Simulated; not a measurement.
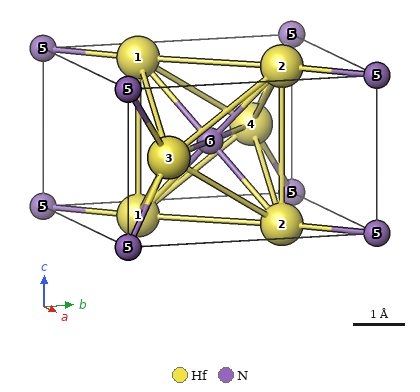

**Figure 1.** The input geometry (ball-and-stick view of the cell of the calculation, seen slightly off an axis; atoms are numbered from 1 in the order of the input).

# Single-point calculation of Hf₂N

The run: single-point calculation of Hf₂N (Pnnm, 6 atoms in the cell). Method and program: DFT LDA, scalar-relativistic, plane waves, PAW, PAW set soft_1, no spin polarisation.

The structure derives from a Materials Project entry. Figures and captions count atoms from 1; the log counts them from 0 in places.

## The program's output
```
Warning: [file] the record states the generating functional pbe (its physics header spells it `PBE`), which answers neither for hamiltonian.xc's functional nor for the lda family's — results may be inconsistent (PPs are generated against a specific XC)
Warning: [file] the record states the generating functional pbe (its physics header spells it `PBE`), which answers neither for hamiltonian.xc's functional nor for the lda family's — results may be inconsistent (PPs are generated against a specific XC)
Engine: dft, aarch64-unknown-linux-gnu
Pseudopotentials: kind: paw
Pseudopotential: Hf, paw, valence charge 26, recommended cutoff 420 eV (normal), [file]
Pseudopotential: N, paw, valence charge 5, recommended cutoff 420 eV (normal), [file]
Functional definition: SPW92
  exchange = slater_x
  correlation = pw_c
Crystal: 6 atoms, lattice volume = 88.289 Å³
Basis set: ecut = 520 eV, 2359 PW (Γ)
Bands: 69, of which v1, the nominal top of the filled ones, is band 57 counted from 1 (56 counted from 0)
Symmetry: 8 space group operations
Space group: Pnnm (ITA 58), of the structure as read, at distance tolerance 4.5e-5 Å
k-points: 175 of 768
Non-local potential: Hf, projectors of the file, l = 0: 3, l = 1: 2, l = 2: 2, l = 3: 3
Non-local potential: N, projectors of the file, l = 0: 2, l = 1: 2, l = 2: 1
PAW form: soft (Blöchl's): semilocal exchange-correlation on the pseudo side does not see the compensation charge
PAW frozen core: Hf, regenerated for the run's functional, and the local potential with it (the file was generated under x = pbe(κ = 0.804, μ = 0.2195149727645171), c = pbe(β = 0.06672455060314922))
PAW frozen core: N, regenerated for the run's functional, and the local potential with it (the file was generated under x = pbe(κ = 0.804, μ = 0.2195149727645171), c = pbe(β = 0.06672455060314922))
PAW one-centre angular grid: Hf, 590 points (default); XC on 64 Gauss nodes
PAW one-centre angular grid: N, 110 points (default); XC on 64 Gauss nodes
Initial density: superposition of atomic densities (chi_scale 0.1, normalization cell, long waves kept (reshape's long-wave potential 0.00 eV rms))
Initial wavefunctions: pseudopotential atomic-orbital guess
Functional: x = slater, c = lda
SCF iter   1: F=—  HF=-62666.170464 eV  |F-HF|=—  |Δ(HF+E_count)|=         —  Δρ=3.83e-2  dr2=7.52e-1  ethr=3.10e-3  ⟨swp⟩=5.3  Hψ=36958  notcnv=0  defer=138
preconditioner: auto → Kerker (q_TF=auto, 2.847 Å⁻¹)  [metal: Δε(μ)=0.007 eV  Ē_g=17.612 eV  σ=0.150 eV  W_gap=0.02  n_scr=38 (ndim 8)  ℏωp=40.7 eV  f_vac=0.000  D(μ)=2.14/eV (n_scr^D=10)]
SCF iter   2: F=—  HF=-62666.092920 eV  |F-HF|=—  |Δ(HF+E_count)|=   7.75e-2  Δρ=2.06e-2  dr2=2.73e-1  ethr=6.60e-4  ⟨swp⟩=1.7  Hψ=14419  notcnv=0  defer=391
SCF iter   3: F=—  HF=-62666.064969 eV  |F-HF|=—  |Δ(HF+E_count)|=   2.80e-2  Δρ=5.67e-3  dr2=4.47e-2  ethr=2.40e-4  ⟨swp⟩=2.0  Hψ=19342  notcnv=0  defer=391
SCF iter   4: F=—  HF=-62666.044461 eV  |F-HF|=—  |Δ(HF+E_count)|=   2.05e-2  Δρ=3.45e-3  dr2=1.22e-2  ethr=3.92e-5  ⟨swp⟩=2.0  Hψ=21118  notcnv=0  defer=391
SCF iter   5: F=—  HF=-62666.041168 eV  |F-HF|=—  |Δ(HF+E_count)|=   3.29e-3  Δρ=1.60e-3  dr2=2.25e-3  ethr=1.07e-5  ⟨swp⟩=2.0  Hψ=17981  notcnv=0  defer=393
SCF iter   6: F=—  HF=-62666.040023 eV  |F-HF|=—  |Δ(HF+E_count)|=   1.14e-3  Δρ=3.81e-4  dr2=1.62e-4  ethr=1.98e-6  ⟨swp⟩=2.0  Hψ=18327  notcnv=0  defer=452
SCF iter   7: F=—  HF=-62666.040026 eV  |F-HF|=—  |Δ(HF+E_count)|=   2.96e-6  Δρ=1.17e-4  dr2=2.14e-5  ethr=1.42e-7  ⟨swp⟩=2.0  Hψ=21268  notcnv=0  defer=476
SCF iter   8: F=—  HF=-62666.040008 eV  |F-HF|=—  |Δ(HF+E_count)|=   1.80e-5  Δρ=3.65e-5  dr2=1.23e-6  ethr=1.88e-8  ⟨swp⟩=2.0  Hψ=18576  notcnv=0  defer=808
SCF iter   9: F=-62666.040008 eV  HF=-62666.040008 eV  |F-HF|=4.98e-8  |Δ(HF+E_count)|=   1.97e-7  Δρ=8.39e-6  dr2=5.64e-8  ethr=8.77e-11  ⟨swp⟩=13.2  Hψ=99319  notcnv=0
SCF 1 converged in 9 iterations: F = -62666.040008 eV  dr2 = 5.64e-8
  greatest PAW one-centre occupation: 0.998 electrons in one spin orbital (limit 2), on the Hf atom at site 3 (counted from 0), in its partial waves of l = 3
```

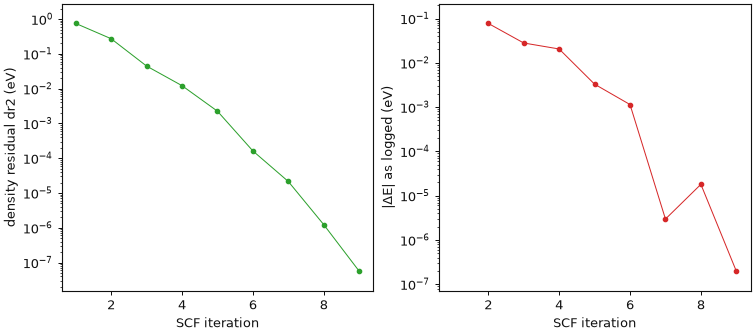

**Figure 2.** Convergence of the self-consistent field: density residual dr2 and size of the energy change against the SCF iteration. The residual falls at every step.

```
SCF converged after 9 iterations
Free energy (F): -62666.040008 eV
Harris-Foulkes:  -62666.040008 eV  (|F-HF|=4.98e-8)
Internal energy: -62666.014095 eV  (E = F + TS)
E sigma→0 (E₀):  -62666.027051 eV
Entropy (-TS):   -0.025913 eV (-4.319 meV/atom)
Fermi energy:    19.735492 eV
--- Per-component energies (eV) ---
  E_band       = 254.856112
  E_kinetic    = 1903.994252
  E_local      = -24512.869822  (includes V_loc(G=0)·N_el)
  E_nonlocal   = 368.151411
  E_hartree    = 11995.205769
  E_xc         = -1180.104115
  E_vxc        = -1176.352579  (∫ρ·V_xc dr)
  E_paw        = -30059.791122  (= ΣΔE_a)
  E_vpaw       = -318.473724  (= ΣTr[D̂ρ^β])
  E_aug_tail   = 0.000236  (compensation charges beyond the density's cutoff)
  E_ewald      = -21190.589145
  E_core_change = 9.988440  (= ΣΔE_core)
  E_smearing   = -0.025913  (= −TS)
  E_closure    = -0.000000  (closes the sum)
  Σ components = -62666.040008   (vs F -62666.040008, Δ=0.00e0)
--- Forces (eV/Å), atoms counted from 1 ---
  atom   1  Hf    -0.05356871     0.16626600     0.00000000
  atom   2  Hf     0.05356871    -0.16626600     0.00000000
  atom   3  Hf    -0.05356871    -0.16626600     0.00000000
  atom   4  Hf     0.05356871     0.16626600     0.00000000
  atom   5  N      0.00000000     0.00000000     0.00000000
  atom   6  N      0.00000000     0.00000000     0.00000000
  max |Σ_I F_I| component: 2.78e-17 eV/Å
--- Stress (GPa, compression-positive) ---
        4.228831       0.000000       0.000000
        0.000000      -4.391131       0.000000
        0.000000       0.000000      -1.404151
  P = ⅓ Tr σ = -0.5222 GPa (-5.222 kbar)
--- Band table (eV; the first three rows and the last of 175) ---
  k-point 0: bands = ["-41.8086", "-41.7402", "-41.7255", "-41.7008", "-11.3529", "-10.8315", "-10.8246", "-10.6594", "-10.5028", "-10.3402", "-10.2650", "-10.2158", "-10.1338", "-10.1048", "-10.0638", "-10.0517", "3.6568", "5.5645", "8.2171", "8.2192", "8.2204", "8.2384", "8.2527", "8.2566", "8.2615", "8.2668", "8.2733", "8.2744", "8.2761", "8.2763", "8.2803", "8.2876", "8.2891", "8.2982", "8.3042", "8.3049", "8.3098", "8.3133", "8.3157", "8.3183", "8.3239", "8.3294", "8.3426", "8.3504", "8.3567", "8.3892", "12.7785", "13.0751", "14.2000", "14.9985", "15.0710", "15.4058", "16.3253", "17.5716", "19.8208", "20.4511", "20.5911", "20.7775", "21.1390", "21.1794", "21.5435", "22.0018", "22.5951", "22.6237", "23.0497", "23.7424", "25.7697", "26.4354", "26.4730"]
  k-point 1: bands = ["-41.8055", "-41.7387", "-41.7244", "-41.7013", "-11.3337", "-10.8166", "-10.8092", "-10.6475", "-10.5263", "-10.3522", "-10.2957", "-10.2493", "-10.1491", "-10.1385", "-10.0725", "-10.0602", "3.7189", "5.5548", "8.2201", "8.2225", "8.2242", "8.2413", "8.2481", "8.2553", "8.2639", "8.2699", "8.2722", "8.2743", "8.2750", "8.2760", "8.2780", "8.2883", "8.2889", "8.3000", "8.3021", "8.3075", "8.3096", "8.3153", "8.3165", "8.3191", "8.3206", "8.3329", "8.3397", "8.3480", "8.3537", "8.3864", "12.9080", "13.2049", "13.9658", "15.0850", "15.2708", "15.4015", "16.1720", "17.7046", "19.7319", "20.0758", "20.2700", "20.5179", "20.8980", "21.5189", "21.7116", "22.5504", "22.6600", "22.7427", "23.2890", "23.7189", "25.9196", "26.2392", "26.3304"]
  k-point 2: bands = ["-41.7966", "-41.7345", "-41.7217", "-41.7031", "-11.2785", "-10.7735", "-10.7645", "-10.6131", "-10.5872", "-10.3919", "-10.3771", "-10.3382", "-10.2617", "-10.1543", "-10.1033", "-10.0879", "3.8898", "5.5181", "8.2286", "8.2315", "8.2346", "8.2410", "8.2494", "8.2539", "8.2645", "8.2682", "8.2693", "8.2696", "8.2771", "8.2784", "8.2821", "8.2894", "8.2926", "8.2960", "8.2973", "8.3113", "8.3117", "8.3141", "8.3168", "8.3189", "8.3209", "8.3325", "8.3410", "8.3453", "8.3461", "8.3778", "13.2620", "13.5553", "13.6082", "15.1170", "15.3828", "15.7799", "15.7823", "18.0556", "19.3554", "19.4887", "19.7126", "19.8526", "21.1981", "21.8950", "22.1983", "22.7468", "22.9823", "23.0177", "23.7170", "23.9675", "25.8534", "26.1752", "26.2512"]
  k-point 174: bands = ["-41.7319", "-41.7319", "-41.7168", "-41.7168", "-11.1815", "-11.1815", "-10.9348", "-10.9348", "-10.3852", "-10.3852", "-10.3790", "-10.3790", "-10.2839", "-10.2839", "-10.1966", "-10.1966", "4.8179", "4.8179", "8.2422", "8.2422", "8.2640", "8.2640", "8.2664", "8.2664", "8.2704", "8.2704", "8.2749", "8.2749", "8.2793", "8.2793", "8.2921", "8.2921", "8.2998", "8.2998", "8.3013", "8.3013", "8.3071", "8.3071", "8.3181", "8.3181", "8.3185", "8.3185", "8.3210", "8.3210", "8.3584", "8.3584", "14.0471", "14.0471", "14.2478", "14.2478", "14.8088", "14.8088", "17.9709", "17.9709", "18.7000", "18.7000", "19.4828", "19.4828", "21.3786", "21.3786", "22.6884", "22.6884", "24.5573", "24.5573", "25.6624", "25.6624", "26.0584", "26.0584", "26.9402"]
```

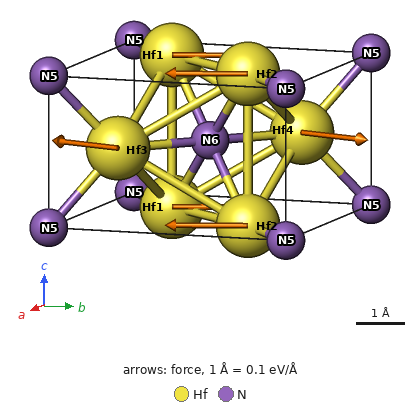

**Figure 3.** Forces on the atoms as orange arrows (ball-and-stick view of the cell of the calculation, seen slightly off an axis; atoms are numbered from 1 in the order of the input). The largest act on all 4 Hf atoms (0.17 eV/Å). The geometry is not a stationary point of this energy.

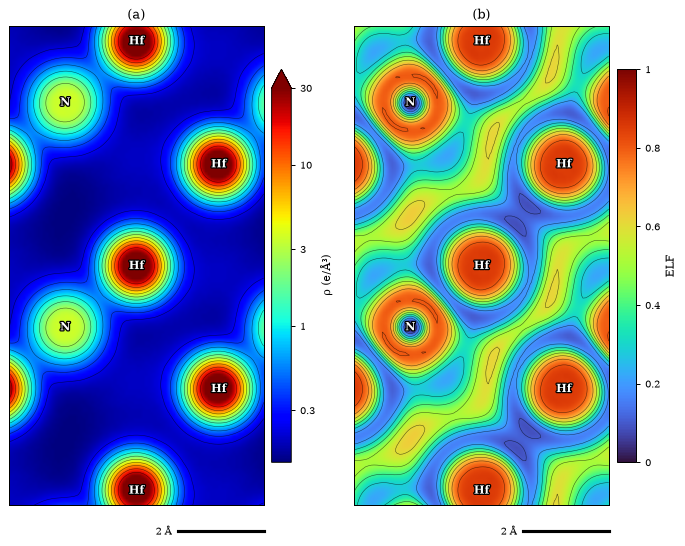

**Figure 4.** (a) valence pseudo-density; (b) ELF on the (001) plane of the conventional cell. Atoms in the plane: Hf and N. Hf–N (2.20 Å): the density is about 0.57 e/Å³ at the midpoint; the ELF peaks at about 0.80 in the valence shell of N, 0.7 Å from its nucleus, and drops to about 0.15 between the two atoms (a polar contact without a shared pair, in a metal). Hf–Hf (3.06 Å): ρ at the midpoint is about 0.2 e/Å³; the ELF is about 0.10 at the midpoint; no localised pair between them. Away from the nuclei the density in this plane falls to 0.14 e/Å³ at its lowest. 5. The strong features right at Hf lie inside the PAW spheres (semicore, d or f shells) and say nothing about bonding. The plotted fields are those of the smooth pseudo-waves, so they aren't physical inside the PAW spheres.

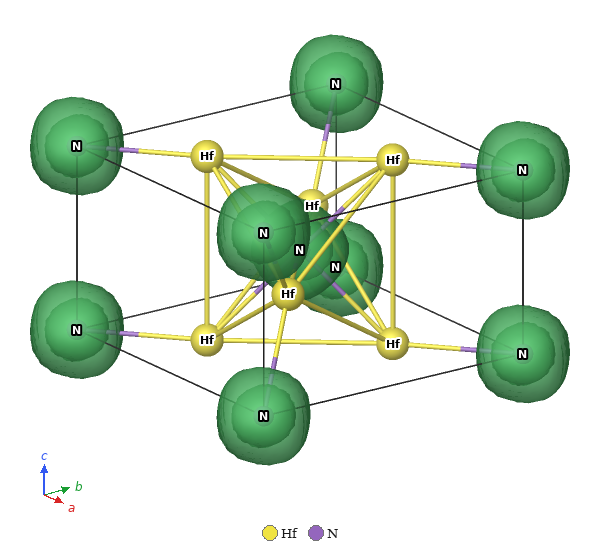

**Figure 5.** Isosurface of the ELF at 0.75 (green), seen at an oblique angle. Core shells and regions of very low density are left out. Sticks mark near contacts. The outline is the cell set on symmetry axes. Values along some short contacts: Hf–N (2.20 Å): the ELF peaks at about 0.80 in the valence shell of N, 0.7 Å from its nucleus, and drops to about 0.15 between the two atoms (no shared pair; the contact is polar). Hf–Hf (3.06 Å): the ELF is about 0.10 at the midpoint; no localised pair between them.

The run was set up as follows.

## Input file
```yaml
crystal:
  lattice:
    - [5.2521585898, 0.0, 0.0]
    - [0.0, 5.2521585898, 0.0]
    - [0.0, 0.0, 3.2005839592]
  atoms:
    - { symbol: Hf, position: [0.3169444978, 0.2738623696, 0.0] }
    - { symbol: Hf, position: [0.6830555022, 0.7261376304, 0.0] }
    - { symbol: Hf, position: [0.8169444978, 0.2261376304, 0.5] }
    - { symbol: Hf, position: [0.1830555022, 0.7738623696, 0.5] }
    - { symbol: "N", position: [0.0, 0.0, 0.0] }
    - { symbol: "N", position: [0.5, 0.5, 0.5] }
basis:
  ecutwfc: 520.0
kpoints:
  mp_grid: { grid: [8, 8, 12] }
hamiltonian:
  xc: lda
  pseudopotentials: { kind: paw, paw: { folder: soft_1 } }
scf:
  occupations: { method: gaussian, width: 0.15 }
output:
  forces: true
  stress: true
  eigenvalues: true
  write_density: true
  write_potential: true
  elf: true
  volumetric_format: npy
```

Launch command:
```bash
dft run input.yaml --threads 4 --pin off --max-ram 8192MiB --backend cpu --events-out ev --progress --plain --runs-dir out
```

## Key numbers

| quantity | value |
| --- | --- |
| outcome | converged |
| space group (tolerance 0.01 Å) | Pnnm (58) |
| electrons treated | 114 |
| free energy | −62666.0400 eV |
| Fermi energy | 19.735 eV |
| gap on the k-point mesh | none (metallic) |
| pressure | −0.52 GPa |
| largest force (length of the vector) | 0.175 eV/Å |
| hardware | 4 threads of Arm Neoverse N1, 98 GiB of memory available, shared host |
| wall time | 55 s (CPU time 3.6 min) |
| peak memory | 1.2 GiB |

## Remarks

Warnings of the run: the PAW datasets were made with another functional. Spin–orbit coupling is left out, which matters for Hf.
